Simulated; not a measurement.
## MgO: geometry relaxation (part 4 of 4)

MgO (18 atoms in the cell); DFT PBEsol, scalar-relativistic, plane waves, PAW, spin-polarised; cutoff 420 eV, 1×1×7 k-mesh, Gaussian smearing of 0.05 eV, collinear spins. The structure derives from a Materials Project entry. It belongs to a series of runs on one base structure; here: wire along [0 0 1], 18 atoms a period.

Geometry of the input (Å; fractional positions):
```
14.0000  0.0000  0.0000
0.0000  15.0000  0.0000
0.0000  0.0000  5.0203
Mg 0.4410  0.3093  0.0037
Mg 0.3231  0.5000  0.0037
Mg 0.5590  0.5000  0.0037
Mg 0.4410  0.6907  0.0037
Mg 0.6769  0.6907  0.0037
Mg 0.4410  0.4364  0.5037
Mg 0.3231  0.6271  0.5037
Mg 0.6769  0.4364  0.5037
Mg 0.5590  0.6271  0.5037
O  0.4410  0.3093  0.4009
O  0.3231  0.5000  0.4009
O  0.5590  0.5000  0.4009
O  0.4410  0.6907  0.4009
O  0.6769  0.6907  0.4009
O  0.4410  0.4364  0.9009
O  0.3231  0.6271  0.9009
O  0.6769  0.4364  0.9009
O  0.5590  0.6271  0.9009
```

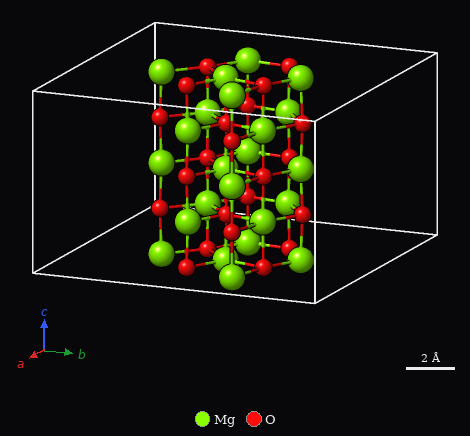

*The geometry at step 11 of the log (ball-and-stick view of the 2 repeat of the cell, with the vacuum cut short, seen slightly off an axis).*

Trajectory as extended XYZ (Å, eV, eV/Å), 12 of the 19 frames kept, from step=1 to step=19:
```
18
Lattice="14.0000 0.0000 0.0000 0.0000 15.0000 0.0000 0.0000 0.0000 5.0203" Properties=species:S:1:pos:R:3:forces:R:3 step=1 energy=-22265.76090 pressure_GPa=-2.04
Mg    6.1743    4.6397    0.0187    0.3640   1.0390   1.1177
Mg    4.5229    7.5000    0.0187    0.6862   1.0382   0.6141
Mg    7.8257    7.5000    0.0187    0.6768  -0.3910  -0.0205
Mg    6.1743   10.3603    0.0187   -0.5554  -1.1149   0.6140
Mg    9.4771   10.3603    0.0187   -0.7197  -0.8331   1.1175
Mg    6.1743    6.5466    2.5288   -0.4861  -0.5569  -0.4516
Mg    4.5229    9.4069    2.5288    1.1031  -0.6384   0.2275
Mg    9.4771    6.5466    2.5288   -1.0940   0.6301   0.9698
Mg    7.8257    9.4069    2.5288    0.2392   0.6987  -0.4514
O     6.1743    4.6397    2.0126    0.1475  -0.0718  -0.8881
O     4.5229    7.5000    2.0126   -0.2686   0.4544  -0.3889
O     7.8257    7.5000    2.0126    0.6058  -0.3493  -0.0001
O     6.1743   10.3603    2.0126   -0.5284   0.0065  -0.3890
O     9.4771   10.3603    2.0126    0.1382  -0.0936  -0.8880
O     6.1743    6.5466    4.5227   -0.6066  -0.7157  -0.0032
O     4.5229    9.4069    4.5227    0.0519  -0.0284  -0.3652
O     9.4771    6.5466    4.5227   -0.0705   0.0424  -0.8115
O     7.8257    9.4069    4.5227    0.3167   0.8838  -0.0031
18
Lattice="14.0000 0.0000 0.0000 0.0000 15.0000 0.0000 0.0000 0.0000 4.5267" Properties=species:S:1:pos:R:3:forces:R:3 step=3 energy=-22268.55483 pressure_GPa=-0.53
Mg    6.3355    4.6737    0.0091    0.1430  -0.2224  -0.6705
Mg    4.5303    7.5971   -0.0284   -0.2199  -0.1378  -0.6545
Mg    7.8503    7.4859   -0.0744   -0.1133   0.0658  -0.5358
Mg    6.0939   10.3055   -0.0284    0.0101   0.2586  -0.6551
Mg    9.5283   10.2038    0.0092    0.2666  -0.0119  -0.6710
Mg    6.0890    6.4681    2.1727   -0.1379  -0.0782  -0.4465
Mg    4.5783    9.3749    2.2181   -0.2181   0.1255  -0.4396
Mg    9.3718    6.6073    2.2671    0.2467  -0.1415  -0.6242
Mg    7.8511    9.5199    2.1726    0.0000   0.1593  -0.4463
O     6.3105    4.5417    1.8866    0.1514   0.1165   0.4854
O     4.4251    7.4814    1.8690    0.0430   0.0416   0.5229
O     7.7592    7.5383    1.8572   -0.0188   0.0104   0.6488
O     6.1416   10.4541    1.8690   -0.0155  -0.0575   0.5227
O     9.6303   10.2911    1.8866   -0.0275  -0.1902   0.4858
O     6.1288    6.5356    4.1139   -0.1167  -0.0895   0.7429
O     4.4032    9.4760    4.1245    0.0694  -0.0394   0.5338
O     9.5088    6.5284    4.1523   -0.0804   0.0455   0.4579
O     7.8125    9.4519    4.1138    0.0179   0.1450   0.7432
18
Lattice="14.0000 0.0000 0.0000 0.0000 15.0000 0.0000 0.0000 0.0000 4.2779" Properties=species:S:1:pos:R:3:forces:R:3 step=4 energy=-22270.00187 pressure_GPa=0.00
Mg    6.3823    4.6439   -0.0361    0.1729  -0.4931  -1.3592
Mg    4.4925    7.5985   -0.0718   -0.3470  -0.4004  -1.2061
Mg    7.8460    7.4884   -0.1131   -0.4402   0.2538  -0.8853
Mg    6.0737   10.3374   -0.0719    0.1745   0.4991  -1.2064
Mg    9.5778   10.1781   -0.0360    0.5144   0.0978  -1.3602
Mg    6.0591    6.4426    2.0137    0.0310   0.1609  -0.7556
Mg    4.5538    9.3891    2.0558   -0.4950   0.2842  -0.9792
Mg    9.3802    6.6027    2.0976    0.5020  -0.2895  -1.2883
Mg    7.8583    9.5586    2.0137   -0.1239  -0.1066  -0.7555
O     6.3700    4.5176    1.8263    0.1151  -0.0685   1.1165
O     4.3939    7.4827    1.8063   -0.0834  -0.1346   1.0693
O     7.7511    7.5430    1.7994   -0.1705   0.0987   1.0625
O     6.1249   10.4804    1.8063    0.0737   0.1412   1.0697
O     9.6807   10.2516    1.8263    0.1161  -0.0666   1.1170
O     6.1002    6.5149    3.9337   -0.0119   0.0271   1.1182
O     4.3756    9.4919    3.9378   -0.1057   0.0626   1.0668
O     9.5122    6.5262    3.9673    0.1074  -0.0620   1.0576
O     7.8162    9.4870    3.9337   -0.0295  -0.0041   1.1184
18
Lattice="14.0000 0.0000 0.0000 0.0000 15.0000 0.0000 0.0000 0.0000 3.7871" Properties=species:S:1:pos:R:3:forces:R:3 step=6 energy=-22272.68344 pressure_GPa=2.18
Mg    6.5014    4.5314   -0.1685    0.1657  -0.3810   0.1997
Mg    4.3678    7.5691   -0.1868   -0.3016  -0.3850   0.0916
Mg    7.8129    7.5075   -0.2029   -0.4490   0.2583   0.4621
Mg    6.0369   10.4600   -0.1869    0.1839   0.4523   0.0925
Mg    9.7350   10.1310   -0.1685    0.4118   0.0482   0.2002
Mg    6.0051    6.3920    1.6869    0.1013   0.1992   0.5446
Mg    4.4376    9.4561    1.7040   -0.5076   0.2919   0.1291
Mg    9.4388    6.5692    1.7223    0.4029  -0.2331   0.2621
Mg    7.8751    9.6307    1.6870   -0.1224  -0.1864   0.5440
O     6.5039    4.4290    1.7412    0.0518  -0.1491  -0.4513
O     4.2873    7.4685    1.7142   -0.1986  -0.1396  -0.2015
O     7.7334    7.5532    1.7085   -0.0480   0.0284  -0.2872
O     6.0838   10.5799    1.7141    0.0208   0.2434  -0.2008
O     9.8242   10.1798    1.7412    0.1558   0.0282  -0.4517
O     6.0398    6.4564    3.5974    0.0138  -0.0775  -0.1806
O     4.2825    9.5456    3.6030   -0.0920   0.0539  -0.0820
O     9.5463    6.5064    3.6349    0.1370  -0.0781  -0.4899
O     7.8366    9.5685    3.5974    0.0744   0.0259  -0.1810
18
Lattice="14.0000 0.0000 0.0000 0.0000 15.0000 0.0000 0.0000 0.0000 3.9096" Properties=species:S:1:pos:R:3:forces:R:3 step=8 energy=-22273.32220 pressure_GPa=-0.07
Mg    6.8840    4.5915   -0.1889    0.1483   0.0994  -0.0282
Mg    4.2650    7.5030   -0.1852   -0.0149  -0.0842  -0.0020
Mg    7.5869    7.6379   -0.1830   -0.0741   0.0426  -0.0349
Mg    6.0427   10.5820   -0.1851    0.0655   0.0554  -0.0023
Mg    9.8737    9.7692   -0.1889   -0.0127  -0.1805  -0.0283
Mg    5.9541    6.3520    1.7714   -0.0594   0.0119  -0.0253
Mg    4.4407    9.4543    1.7689    0.0476  -0.0277   0.0197
Mg    9.2683    6.6682    1.7651   -0.0100   0.0080  -0.0152
Mg    7.8841    9.6948    1.7714   -0.0403   0.0457  -0.0251
O     6.8888    4.5094    1.7627    0.0949   0.0993   0.0698
O     4.1893    7.4347    1.7693    0.0173  -0.0217   0.0119
O     7.5418    7.6639    1.7709   -0.1122   0.0643  -0.0082
O     6.0640   10.6819    1.7693    0.0274  -0.0046   0.0115
O     9.9472    9.8056    1.7627   -0.0385  -0.1320   0.0699
O     5.9491    6.3676    3.7262    0.0043   0.0073  -0.0282
O     4.3528    9.5050    3.7250    0.0025  -0.0013  -0.0203
O     9.3483    6.6221    3.7172   -0.0421   0.0248   0.0631
O     7.8679    9.6913    3.7261   -0.0036  -0.0065  -0.0280
18
Lattice="14.0000 0.0000 0.0000 0.0000 15.0000 0.0000 0.0000 0.0000 3.9327" Properties=species:S:1:pos:R:3:forces:R:3 step=9 energy=-22273.48607 pressure_GPa=-0.47
Mg    7.0663    4.6623   -0.1926    0.1387   0.3235  -0.0455
Mg    4.2353    7.4808   -0.1859    0.0067   0.0026   0.0133
Mg    7.4927    7.6922   -0.1804   -0.0363   0.0202  -0.0696
Mg    6.0471   10.6188   -0.1858    0.0008  -0.0067   0.0128
Mg    9.9033    9.5755   -0.1925   -0.2116  -0.2864  -0.0458
Mg    5.9380    6.3475    1.7854   -0.0654  -0.1148  -0.0586
Mg    4.4510    9.4483    1.7789    0.1649  -0.0954   0.0550
Mg    9.1829    6.7181    1.7731   -0.0450   0.0300  -0.0363
Mg    7.8797    9.7110    1.7854    0.0661   0.1145  -0.0582
O     7.0744    4.5827    1.7677    0.0844   0.2499   0.1250
O     4.1566    7.4185    1.7808    0.0548   0.0316   0.0093
O     7.4538    7.7147    1.7833   -0.1525   0.0870  -0.0018
O     6.0615   10.7184    1.7809    0.0001  -0.0639   0.0087
O     9.9764    9.6078    1.7677   -0.1743  -0.1983   0.1251
O     5.9243    6.3496    3.7512    0.0427  -0.1200  -0.0502
O     4.3763    9.4915    3.7492    0.0623  -0.0358  -0.0564
O     9.2580    6.6748    3.7338   -0.0625   0.0375   0.1229
O     7.8711    9.7218    3.7512    0.1260   0.0246  -0.0498
18
Lattice="14.0000 0.0000 0.0000 0.0000 15.0000 0.0000 0.0000 0.0000 3.9589" Properties=species:S:1:pos:R:3:forces:R:3 step=11 energy=-22274.04907 pressure_GPa=-0.78
Mg    7.3865    4.8588   -0.2015    0.1639   0.6379   0.0931
Mg    4.1918    7.4384   -0.1889    0.0573   0.1184   0.0786
Mg    7.3321    7.7849   -0.1782   -0.1007   0.0565  -0.1033
Mg    6.0619   10.6779   -0.1888   -0.0742  -0.1088   0.0778
Mg    9.8925    9.1967   -0.2015   -0.4732  -0.4722   0.0927
Mg    5.9156    6.3424    1.8018   -0.0255  -0.2218  -0.1295
Mg    4.4882    9.4268    1.7906    0.3511  -0.2027   0.0622
Mg    9.0472    6.8001    1.7771   -0.1147   0.0780   0.0844
Mg    7.8727    9.7330    1.8018    0.1778   0.1349  -0.1288
O     7.4017    4.7941    1.7823    0.1222   0.3551  -0.0079
O     4.1159    7.3884    1.7957    0.0117   0.0839  -0.0503
O     7.2995    7.8038    1.7964   -0.2406   0.1354   0.0161
O     6.0671   10.7690    1.7958   -0.0666  -0.0530  -0.0507
O     9.9564    9.2158    1.7823   -0.2468  -0.2855  -0.0080
O     5.8928    6.3201    3.7768    0.1225  -0.2718  -0.0037
O     4.4354    9.4574    3.7751    0.1249  -0.0723  -0.0588
O     9.1109    6.7632    3.7583   -0.0874   0.0547   0.0393
O     7.8806    9.7637    3.7768    0.2982   0.0333  -0.0033
18
Lattice="14.0000 0.0000 0.0000 0.0000 15.0000 0.0000 0.0000 0.0000 3.9755" Properties=species:S:1:pos:R:3:forces:R:3 step=12 energy=-22274.44483 pressure_GPa=-0.94
Mg    7.5486    4.9707   -0.1987    0.1106   0.7251  -0.0607
Mg    4.1746    7.4172   -0.1860    0.0049   0.0986   0.0144
Mg    7.2400    7.8379   -0.1757   -0.1667   0.0967  -0.1425
Mg    6.0717   10.7033   -0.1858   -0.0836  -0.0536   0.0134
Mg    9.8768    9.0009   -0.1986   -0.5728  -0.4594  -0.0614
Mg    5.9000    6.3290    1.8107    0.0154  -0.2511  -0.1201
Mg    4.5350    9.3998    1.7989    0.3875  -0.2236   0.0697
Mg    8.9622    6.8485    1.7884    0.0256  -0.0148  -0.0595
Mg    7.8765    9.7533    1.8106    0.2227   0.1128  -0.1191
O     7.5694    4.9023    1.7801    0.0310   0.4747   0.1630
O     4.0879    7.3674    1.8020    0.0694   0.1046   0.0146
O     7.2071    7.8571    1.8038   -0.3105   0.1796   0.0467
O     6.0713   10.8037    1.8021   -0.0556  -0.1135   0.0136
O     9.9467    9.0171    1.7801   -0.3947  -0.2602   0.1631
O     5.8752    6.2942    3.7945    0.2562  -0.2708  -0.0328
O     4.4836    9.4295    3.7920    0.2109  -0.1216  -0.0636
O     9.0276    6.8103    3.7660   -0.1146   0.0616   0.1932
O     7.8944    9.7921    3.7944    0.3640  -0.0851  -0.0321
18
Lattice="14.0000 0.0000 0.0000 0.0000 15.0000 0.0000 0.0000 0.0000 3.9707" Properties=species:S:1:pos:R:3:forces:R:3 step=14 energy=-22275.24006 pressure_GPa=-0.16
Mg    7.6917    5.2061   -0.1917   -0.1233   0.0374  -0.0638
Mg    4.1674    7.3456   -0.1854   -0.1681   0.0280  -0.0303
Mg    7.0663    7.9382   -0.1831   -0.4152   0.2426  -0.0825
Mg    6.1302   10.7452   -0.1853   -0.1087   0.1341  -0.0308
Mg    9.7450    8.7621   -0.1917   -0.0894   0.0980  -0.0641
Mg    5.8770    6.2812    1.7995    0.0825  -0.2435  -0.0359
Mg    4.7903    9.2524    1.7975    0.3847  -0.2206   0.0201
Mg    8.8221    6.9259    1.7936    0.1184  -0.0798  -0.0605
Mg    7.9068    9.7973    1.7995    0.2516   0.0491  -0.0355
O     7.7049    5.1252    1.7868   -0.0622   0.1057   0.1028
O     4.0728    7.2985    1.7978   -0.0155   0.0373   0.0224
O     7.0182    7.9662    1.7974   -0.3619   0.2110   0.0348
O     6.1236   10.8510    1.7978   -0.0396  -0.0080   0.0221
O     9.8220    8.7915    1.7868   -0.1222   0.0057   0.1031
O     5.8704    6.2347    3.7829    0.1896  -0.0943   0.0025
O     4.7132    9.2969    3.7838    0.3996  -0.2319  -0.0092
O     8.8828    6.8901    3.7722   -0.0963   0.0489   0.1021
O     7.9439    9.8262    3.7829    0.1760  -0.1197   0.0027
18
Lattice="14.0000 0.0000 0.0000 0.0000 15.0000 0.0000 0.0000 0.0000 3.9733" Properties=species:S:1:pos:R:3:forces:R:3 step=16 energy=-22275.64747 pressure_GPa=0.04
Mg    7.6533    5.2524   -0.1895    0.0025   0.0051   0.0015
Mg    4.1310    7.2864   -0.1897    0.0065  -0.0091   0.0012
Mg    6.9086    8.0296   -0.1894    0.0006  -0.0009  -0.0022
Mg    6.1627   10.8064   -0.1897    0.0117  -0.0017   0.0012
Mg    9.6861    8.7737   -0.1895   -0.0069  -0.0054   0.0015
Mg    5.8534    6.2031    1.7971    0.0067  -0.0090  -0.0002
Mg    5.0770    9.0867    1.7970    0.0113  -0.0072   0.0006
Mg    8.7382    6.9735    1.7972   -0.0022  -0.0008   0.0008
Mg    7.9624    9.8567    1.7971    0.0095  -0.0005  -0.0002
O     7.6767    5.1666    1.7973   -0.0039  -0.0098  -0.0024
O     4.0456    7.2610    1.7971   -0.0145   0.0064  -0.0013
O     6.9076    8.0300    1.7972   -0.0024   0.0021  -0.0005
O     6.1421   10.8928    1.7971   -0.0135   0.0101  -0.0013
O     9.7715    8.7964    1.7973    0.0101   0.0089  -0.0024
O     5.8359    6.1703    3.7837   -0.0099   0.0062   0.0014
O     5.0421    9.1068    3.7836    0.0179  -0.0098   0.0011
O     8.7724    6.9537    3.7839   -0.0146   0.0102  -0.0003
O     7.9819    9.8883    3.7837   -0.0090   0.0052   0.0014
18
Lattice="14.0000 0.0000 0.0000 0.0000 15.0000 0.0000 0.0000 0.0000 3.9733" Properties=species:S:1:pos:R:3:forces:R:3 step=17 energy=-22275.61005 pressure_GPa=-0.06
Mg    7.6533    5.2524   -0.1895    0.0024   0.0053   0.0015
Mg    4.1310    7.2864   -0.1897    0.0066  -0.0091   0.0012
Mg    6.9086    8.0296   -0.1894    0.0007  -0.0009  -0.0022
Mg    6.1627   10.8064   -0.1897    0.0117  -0.0019   0.0012
Mg    9.6861    8.7737   -0.1895   -0.0070  -0.0054   0.0015
Mg    5.8534    6.2031    1.7971    0.0068  -0.0088  -0.0002
Mg    5.0770    9.0867    1.7970    0.0115  -0.0073   0.0006
Mg    8.7382    6.9735    1.7972   -0.0024  -0.0007   0.0008
Mg    7.9624    9.8567    1.7971    0.0095  -0.0007  -0.0002
O     7.6767    5.1666    1.7973   -0.0040  -0.0092  -0.0024
O     4.0456    7.2610    1.7971   -0.0138   0.0066  -0.0013
O     6.9076    8.0300    1.7972   -0.0023   0.0021  -0.0005
O     6.1421   10.8928    1.7971   -0.0133   0.0094  -0.0013
O     9.7715    8.7964    1.7973    0.0094   0.0087  -0.0024
O     5.8359    6.1703    3.7837   -0.0095   0.0069   0.0014
O     5.0421    9.1068    3.7836    0.0185  -0.0102   0.0011
O     8.7724    6.9537    3.7839   -0.0153   0.0106  -0.0003
O     7.9819    9.8883    3.7837   -0.0094   0.0046   0.0014
18
Lattice="14.0000 0.0000 0.0000 0.0000 15.0000 0.0000 0.0000 0.0000 3.9666" Properties=species:S:1:pos:R:3:forces:R:3 step=19 energy=-22275.61091 pressure_GPa=0.00
Mg    7.6533    5.2517   -0.1892    0.0004  -0.0008   0.0000
Mg    4.1302    7.2847   -0.1892   -0.0010  -0.0002   0.0000
Mg    6.9083    8.0297   -0.1892   -0.0002   0.0003  -0.0003
Mg    6.1632   10.8077   -0.1892   -0.0005   0.0011   0.0000
Mg    9.6862    8.7747   -0.1892    0.0013   0.0004   0.0000
Mg    5.8525    6.2002    1.7941    0.0014   0.0027   0.0001
Mg    5.0786    9.0855    1.7941    0.0023  -0.0011   0.0002
Mg    8.7380    6.9739    1.7941   -0.0028   0.0017   0.0001
Mg    7.9640    9.8592    1.7941   -0.0017  -0.0022   0.0001
O     7.6768    5.1641    1.7941    0.0005  -0.0022   0.0002
O     4.0426    7.2611    1.7941   -0.0015  -0.0009   0.0001
O     6.9083    8.0297    1.7941    0.0002  -0.0003  -0.0002
O     6.1397   10.8953    1.7941   -0.0002   0.0017   0.0001
O     9.7738    8.7983    1.7941    0.0018   0.0005   0.0002
O     5.8342    6.1685    3.7774   -0.0012  -0.0020  -0.0001
O     5.0467    9.1039    3.7774   -0.0007   0.0000  -0.0001
O     8.7698    6.9555    3.7774    0.0007  -0.0004  -0.0001
O     7.9823    9.8909    3.7774    0.0011   0.0017  -0.0001
```

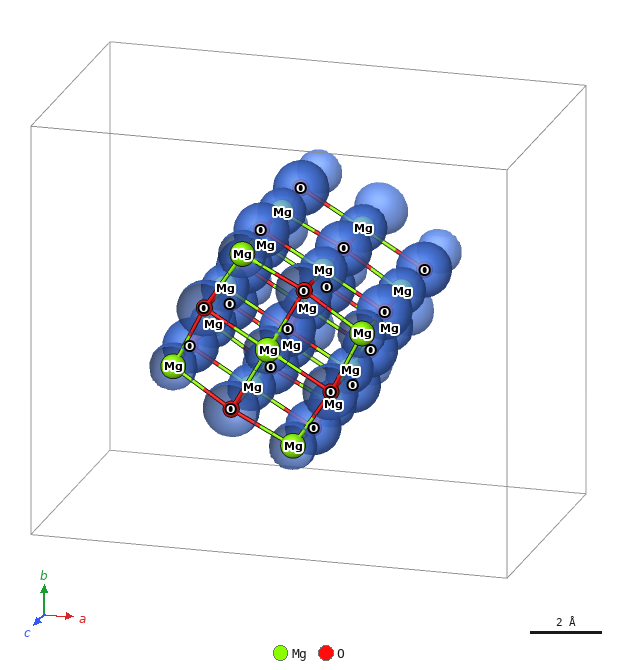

*Isosurface of the valence charge density (pseudo) at 0.8 e/Å³ (blue), seen from the side, at a tilt. Sticks mark near contacts.*

At this value the density breaks into separate islands; it holds about 80 % of the electrons treated as valence (semicore included). It is pinched off along the Mg–O (1.98 Å), Mg–O (2.04 Å), Mg–O (2.10 Å) and Mg–O (2.15 Å) contacts. On the grid the lowest density along these lines, outside the cores, is 0.37 e/Å³ (Mg–O, 1.98 Å), 0.33 e/Å³ (Mg–O, 2.04 Å), 0.3 e/Å³ (Mg–O, 2.10 Å) and 0.27 e/Å³ (Mg–O, 2.15 Å). The plotted fields are those of the smooth pseudo-waves, so they aren't physical inside the PAW spheres.

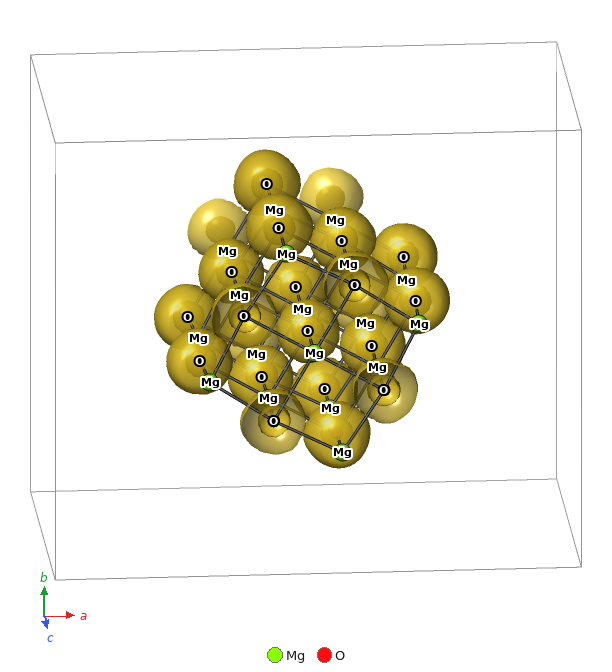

*Isosurface of the electron localisation function at 0.75 (yellow), seen from the side, at a tilt. Core shells and regions of very low density are left out. Sticks mark near contacts.*

Values along some short contacts: Mg–O (1.98 Å): the ELF is about 0.35 at the midpoint. Mg–O (2.04 Å): the ELF is about 0.35 at the midpoint.

The PBEsol cell relaxation behind this (18 atoms in its input) took 3.6 min of wall time on 4 threads of AMD EPYC 9R45 (Zen 5), with a peak memory of 2.4 GiB. Launch command: `dft run input.yaml --threads 4 --pin off --max-ram 11264MiB --backend cpu --events-out ev --progress --plain --runs-dir out`. The host was shared, so the time is rough. The program was a development build.
